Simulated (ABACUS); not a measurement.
## Single-point calculation of HgSe (part 2 of 2)

HgSe (F-43m, 2 atoms in the cell); Kohn-Sham DFT of a periodic cell, PBE, PseudoDojo NC SR 0.4.1 PBE standard, no spin polarisation (ABACUS 3.10.1); cutoff 1360.57 eV, 8×8×8 k-mesh, fermi-dirac of 0.05 eV. The structure derives from an entry of the Crystallography Open Database.

### What the program printed, continued
```
----------------------------------------------------------
 E_KohnSham     -575.7245774001      -7833.1347312836
 E_Harris       -575.7236116054      -7833.1215909719
 E_Fermi        0.6775487816         9.2185241033
----------------------------------------------------------

 LCAO ALGORITHM --------------- ION=   1  ELEC=   7--------------------------------

 Density error is 1.31121094685e-06
----------------------------------------------------------
     Energy           Rydberg                 eV
----------------------------------------------------------
 E_KohnSham     -575.7245774010      -7833.1347312956
 E_Harris       -575.7246842742      -7833.1361853800
 E_Fermi        0.6775719048         9.2188387101
----------------------------------------------------------

 LCAO ALGORITHM --------------- ION=   1  ELEC=   8--------------------------------

 Density error is 2.18417897796e-07
----------------------------------------------------------
     Energy           Rydberg                 eV
----------------------------------------------------------
 E_KohnSham     -575.7245774011      -7833.1347312967
 E_Harris       -575.7245514564      -7833.1343783006
 E_Fermi        0.6775713852         9.2188316399
----------------------------------------------------------

 LCAO ALGORITHM --------------- ION=   1  ELEC=   9--------------------------------

 Density error is 1.90198839898e-08
----------------------------------------------------------
     Energy           Rydberg                 eV
----------------------------------------------------------
 E_KohnSham     -575.7245774011      -7833.1347312964
 E_KS(sigma->0) -575.7245553903      -7833.1344318246
 E_Harris       -575.7245782740      -7833.1347431734
 E_band         -63.2632092673       -860.7401198016
 E_one_elec     -342.3229750534      -4657.5430170378
 E_Hartree      176.8270500416       2405.8554410968
 E_xc           -103.6829417295      -1410.6787929226
 E_Ewald        -306.5456666383      -4170.7677634893
 E_entropy(-TS) -0.0000440215        -0.0005989436
 E_descf        0.0000000000         0.0000000000
 E_exx          0.0000000000         0.0000000000
 E_Fermi        0.6775715167         9.2188334301
----------------------------------------------------------

 charge density convergence is achieved
 final etot is -7833.1347313 eV
 EFERMI = 9.2188334301 eV

 STATE ENERGY(eV) AND OCCUPATIONS    NSPIN == 1
 1/29 kpoint (Cartesian) = 0.0000 0.0000 0.0000 (1595 pws)
       1       -105.499     0.00390625
       2       -53.8415     0.00390625
       3       -53.8415     0.00390625
       4       -53.8415     0.00390625
       5       -38.3691     0.00390625
       6       -38.3691     0.00390625
       7       -38.3691     0.00390625
       8       -38.3631     0.00390625
       9       -38.3631     0.00390625
      10       -4.32179     0.00390625
      11        1.99577     0.00390625
      12        1.99577     0.00390625
      13        1.99577     0.00390625
      14        2.74827     0.00390625
      15        2.74827     0.00390625
      16        8.34856     0.00390625
      17        9.16406     0.00292735
      18        9.16406     0.00292735
      19        9.16406     0.00292735
      20        14.7689    2.42244e-51
      21        14.7689    2.42244e-51
      22        14.7689    2.42244e-51

 2/29 kpoint (Cartesian) = 0.020566 0.020566 0.020566 (1586 pws)
       1       -105.499      0.0312500
       2       -53.8416      0.0312500
       3       -53.8415      0.0312500
       4       -53.8415      0.0312500
       5       -38.3691      0.0312500
       6       -38.3691      0.0312500
       7       -38.3691      0.0312500
       8       -38.3631      0.0312500
       9       -38.3631      0.0312500
      10       -4.25475      0.0312500
      11        2.02523      0.0312500
      12        2.02688      0.0312500
      13        2.02688      0.0312500
      14        2.74641      0.0312500
      15        2.74641      0.0312500
      16        7.35592      0.0312500
      17        9.00370      0.0308328
      18        9.00370      0.0308328
      19        9.85157    9.97556e-08
      20        14.5667    1.10637e-48
      21        14.9937    2.16069e-52
      22        14.9937    2.16069e-52

 3/29 kpoint (Cartesian) = 0.041132 0.041132 0.041132 (1581 pws)
       1       -105.499      0.0312500
       2       -53.8417      0.0312500
       3       -53.8415      0.0312500
       4       -53.8415      0.0312500
       5       -38.3692      0.0312500
       6       -38.3691      0.0312500
       7       -38.3691      0.0312500
       8       -38.3631      0.0312500
       9       -38.3631      0.0312500
      10       -4.08774      0.0312500
      11        2.09610      0.0312500
      12        2.09610      0.0312500
      13        2.17103      0.0312500
      14        2.75310      0.0312500
      15        2.75310      0.0312500
      16        5.92164      0.0312500
      17        8.64652      0.0312497
      18        8.64652      0.0312497
      19        10.3154    9.33039e-12
      20        14.8702    2.55725e-51
      21        15.3940    7.21664e-56
      22        15.3940    7.21664e-56

 4/29 kpoint (Cartesian) = 0.061698 0.061698 0.061698 (1580 pws)
       1       -105.499      0.0312500
       2       -53.8418      0.0312500
       3       -53.8416      0.0312500
       4       -53.8416      0.0312500
       5       -38.3693      0.0312500
       6       -38.3691      0.0312500
       7       -38.3691      0.0312500
       8       -38.3631      0.0312500
       9       -38.3631      0.0312500
      10       -3.91391      0.0312500
      11        2.15221      0.0312500
      12        2.15221      0.0312500
      13        2.55685      0.0312500
      14        2.78145      0.0312500
      15        2.78145      0.0312500
      16        4.54433      0.0312500
      17        8.31737      0.0312500
      18        8.31737      0.0312500
      19        10.3644    3.50208e-12
      20        15.5603    2.59347e-57
      21        15.5603    2.59347e-57
      22        15.9407    1.28588e-60

 5/29 kpoint (Cartesian) = 0.082264 0.082264 0.082264 (1573 pws)
       1       -105.499      0.0156250
       2       -53.8419      0.0156250
       3       -53.8416      0.0156250
       4       -53.8416      0.0156250
       5       -38.3693      0.0156250
       6       -38.3691      0.0156250
       7       -38.3691      0.0156250
       8       -38.3631      0.0156250
       9       -38.3631      0.0156250
      10       -3.84025      0.0156250
      11        2.17031      0.0156250
      12        2.17031      0.0156250
      13        2.80125      0.0156250
      14        2.80125      0.0156250
      15        3.08714      0.0156250
      16        3.64518      0.0156250
      17        8.18630      0.0156250
      18        8.18630      0.0156250
      19        10.3349    3.15950e-12
      20        15.5645    1.19125e-57
      21        15.5645    1.19125e-57
      22        16.6894    2.02156e-67

 6/29 kpoint (Cartesian) = 0.0000 0.0000 0.041132 (1587 pws)
       1       -105.499      0.0234375
       2       -53.8416      0.0234375
       3       -53.8415      0.0234375
       4       -53.8415      0.0234375
       5       -38.3691      0.0234375
       6       -38.3691      0.0234375
       7       -38.3691      0.0234375
       8       -38.3631      0.0234375
       9       -38.3631      0.0234375
      10       -4.23236      0.0234375
      11        1.99637      0.0234375
      12        2.05692      0.0234375
      13        2.05692      0.0234375
      14        2.72395      0.0234375
      15        2.76615      0.0234375
      16        7.28269      0.0234375
      17        8.74848      0.0234356
      18        8.74848      0.0234356
      19        10.2919    1.12141e-11
      20        14.0172    4.91596e-44
      21        15.3231    2.23241e-55
      22        15.3231    2.23241e-55

[... levels at 23 further k points ...]

 correction force for each atom along direction 1 is 0.0268296
 correction force for each atom along direction 2 is 0.0200661
 correction force for each atom along direction 3 is 0.0128383
------------------------------------------------------------------------------------------
 TOTAL-FORCE (eV/Angstrom)
------------------------------------------------------------------------------------------
                       Hg1         0.0000000000         0.0000000000         0.0000000000
                       Se1         0.0000000000         0.0000000000         0.0000000000
------------------------------------------------------------------------------------------

----------------------------------------------------------------
 TOTAL-STRESS (KBAR)
----------------------------------------------------------------
        53.5891799972         0.0000000000         0.0000000000
         0.0000000000        53.5891799972         0.0000000000
        -0.0000000000         0.0000000000        53.5891799972
----------------------------------------------------------------
 TOTAL-PRESSURE: 53.589180 KBAR

 --------------------------------------------
 !FINAL_ETOT_IS -7833.1347312964053344 eV
 --------------------------------------------
```

### Standard output
```
ABACUS v3.10.1

               Atomic-orbital Based Ab-initio Computation at UStc

%%%%%%%%%%%%%%%%%%%%%%%%%%%%%%%%%%%%%%%%%%%%%%%%%%%%%%%%%%%%%%%%%%%%%%%%%%%%%%%%%%%%%%%%%%%%%%%%%%%%%%%%%
 Warning: the number of valence electrons in pseudopotential > 12 for Hg: [Xe] 4f14 5d10 6s2
 Warning: the number of valence electrons in pseudopotential > 6 for Se: [Ar] 3d10 4s2 4p4
 Pseudopotentials with additional electrons can yield (more) accurate outcomes, but may be less efficient.
 If you're confident that your chosen pseudopotential is appropriate, you can safely ignore this warning.
%%%%%%%%%%%%%%%%%%%%%%%%%%%%%%%%%%%%%%%%%%%%%%%%%%%%%%%%%%%%%%%%%%%%%%%%%%%%%%%%%%%%%%%%%%%%%%%%%%%%%%%%%

 UNIFORM GRID DIM        : 54 * 54 * 54
 UNIFORM GRID DIM(BIG)   : 27 * 27 * 27
 ---------------------------------------------------------
 Self-consistent calculations for electrons
 ---------------------------------------------------------
 SPIN    KPOINTS         PROCESSORS  THREADS     NBASE
 1       29              4           4           44
 ---------------------------------------------------------
 Use Systematically Improvable Atomic bases
 ---------------------------------------------------------
 ELEMENT ORBITALS        NBASE       NATOM       XC
 Hg      3s2p2d1f-7au    26          1
 Se      2s2p2d-7au      18          1
 ---------------------------------------------------------
 Initial plane wave basis and FFT box
 ---------------------------------------------------------
 -------------------------------------------
 SELF-CONSISTENT :
 -------------------------------------------
 START CHARGE      : atomic
 ITER       ETOT/eV          EDIFF/eV         DRHO
 GE1     -7.83284193e+03   0.00000000e+00   2.8328e-02
 GE2     -7.83310349e+03  -2.61561972e-01   9.9253e-03
 GE3     -7.83313456e+03  -3.10688794e-02   3.2416e-03
 GE4     -7.83313473e+03  -1.66426487e-04   2.9683e-04
 GE5     -7.83313473e+03  -4.77886736e-06   7.5583e-05
 GE6     -7.83313473e+03  -3.84983353e-07   1.5994e-05
 GE7     -7.83313473e+03  -1.19381158e-08   1.3112e-06
 GE8     -7.83313473e+03  -1.14307691e-09   2.1842e-07
 GE9     -7.83313473e+03   3.15544911e-10   1.9020e-08
----------------------------------------------------------------
 TOTAL-STRESS (KBAR)
----------------------------------------------------------------
        53.5891799972         0.0000000000         0.0000000000
         0.0000000000        53.5891799972         0.0000000000
        -0.0000000000         0.0000000000        53.5891799972
----------------------------------------------------------------
 TOTAL-PRESSURE: 53.589180 KBAR
```

### File mulliken.txt
```
 0
CALCULATE THE MULLIkEN ANALYSIS FOR EACH ATOM
 Total charge:	36
Decomposed Mulliken populations
0                             Zeta of Hg              Spin 1
s                                      0              2.0000
s                                      1              0.9565
s                                      2             -0.0107
SUM OVER M+Zeta                                       2.9457

pz                                     0              1.9998
px                                     0              1.9997
py                                     0              1.9998
SUM OVER M                                            5.9993
pz                                     1              0.1770
px                                     1              0.2195
py                                     1              0.2404
SUM OVER M                                            0.6369
SUM OVER M+Zeta                                       6.6363

dz^2                                   0              1.9775
dxz                                    0              1.9678
dyz                                    0              1.9653
dx^2-y^2                               0              1.9879
dxy                                    0              1.9648
SUM OVER M                                            9.8632
dz^2                                   1              0.0245
dxz                                    1              0.0307
dyz                                    1              0.0241
dx^2-y^2                               1              0.0097
dxy                                    1              0.0327
SUM OVER M                                            0.1218
SUM OVER M+Zeta                                       9.9850

fz^3                                   0              0.0075
fxz^2                                  0              0.0083
fyz^2                                  0              0.0080
fzx^2-zy^2                             0              0.0049
fxyz                                   0              0.0083
fx^3-3*xy^2                            0              0.0059
f3yx^2-y^3                             0              0.0064
SUM OVER M                                            0.0494
SUM OVER M+Zeta                                       0.0494

SUM OVER M+Zeta+L                                    19.6164

Total Charge on atom:                 Hg             19.6164


1                             Zeta of Se              Spin 1
s                                      0              1.8912
s                                      1              0.0371
SUM OVER M+Zeta                                       1.9283

pz                                     0              1.2576
px                                     0              1.5022
py                                     0              1.5349
SUM OVER M                                            4.2947
pz                                     1             -0.0024
px                                     1              0.0084
py                                     1              0.0100
SUM OVER M                                            0.0160
SUM OVER M+Zeta                                       4.3107

dz^2                                   0              2.0000
dxz                                    0              1.9999
dyz                                    0              1.9999
dx^2-y^2                               0              2.0000
dxy                                    0              1.9999
SUM OVER M                                            9.9998
dz^2                                   1              0.0293
dxz                                    1              0.0298
dyz                                    1              0.0278
dx^2-y^2                               1              0.0183
dxy                                    1              0.0397
SUM OVER M                                            0.1448
SUM OVER M+Zeta                                      10.1446

SUM OVER M+Zeta+L                                    16.3836

Total Charge on atom:                 Se             16.3836
```

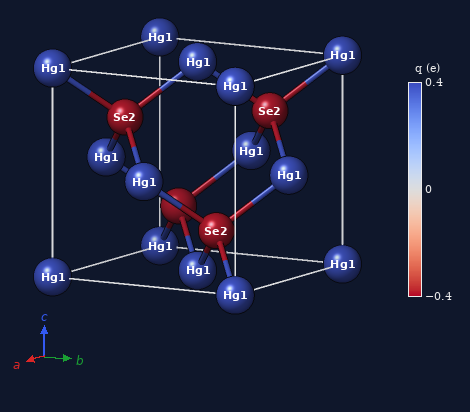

**Figure 1.** Mulliken charges, as the colour of each atom (ball-and-stick view of the cell 4 times as large as that of the calculation, set on its symmetry axes, seen at an oblique angle; atoms are numbered from 1 in the order of the input). By element: Hg +0.38 and Se −0.38 e.

This output came from the following input.

### The input
```
INPUT_PARAMETERS
suffix              HgSe
calculation         scf
basis_type          lcao
pseudo_dir          ./
orbital_dir         ./
symmetry            1
dft_functional      pbe
ecutwfc             100
pseudo_rcut         10
nspin               1
nbands              22
ks_solver           genelpa
smearing_method     fd
smearing_sigma      0.00367493
scf_thr             1e-07
scf_nmax            100
mixing_type         broyden
mixing_beta         0.7
cal_force           1
cal_stress          1
out_mul             1
```

### File STRU
```
ATOMIC_SPECIES
Hg 200.5920 Hg.upf
Se 78.9710 Se.upf

NUMERICAL_ORBITAL
Hg_confined-atom_7au_3s2p2d1f.orb
Se_confined-atom_7au_2s2p2d.orb

LATTICE_CONSTANT
1.8897261246

LATTICE_VECTORS
0.0000000000 3.0390000000 3.0390000000
3.0390000000 0.0000000000 3.0390000000
3.0390000000 3.0390000000 0.0000000000

ATOMIC_POSITIONS
Direct

Hg
0.0
1
0.0000000000 0.0000000000 0.0000000000 1 1 1

Se
0.0
1
0.7500000000 0.7500000000 0.7500000000 1 1 1
```

### File KPT
```
K_POINTS
0
Gamma
8 8 8 0 0 0
```

Launch command:
```bash
OMP_NUM_THREADS=1 mpirun -np 4 abacus > log
```

### Key numbers

```json
{"quantity": "outcome", "value": "converged"}
{"quantity": "space group (tolerance 0.01 Å)", "value": "F-43m (216)"}
{"quantity": "electrons treated", "value": "36"}
{"quantity": "free energy", "value": "−7833.1347 eV"}
{"quantity": "Fermi energy", "value": "9.219 eV"}
{"quantity": "gap on the k-point mesh", "value": "none (metallic)"}
{"quantity": "pressure", "value": "5.36 GPa"}
{"quantity": "largest force (length of the vector)", "value": "under 0.001 eV/Å"}
{"quantity": "hardware", "value": "4 threads of AMD EPYC (Zen 3), 24 GiB of memory available, shared host"}
```

### Remarks

Points of doubt noted for this run: home made orbitals. Spin–orbit coupling is left out, which matters for Hg. The cell is under a pressure of 5.4 GPa at this level, so it is not at its volume of zero pressure.
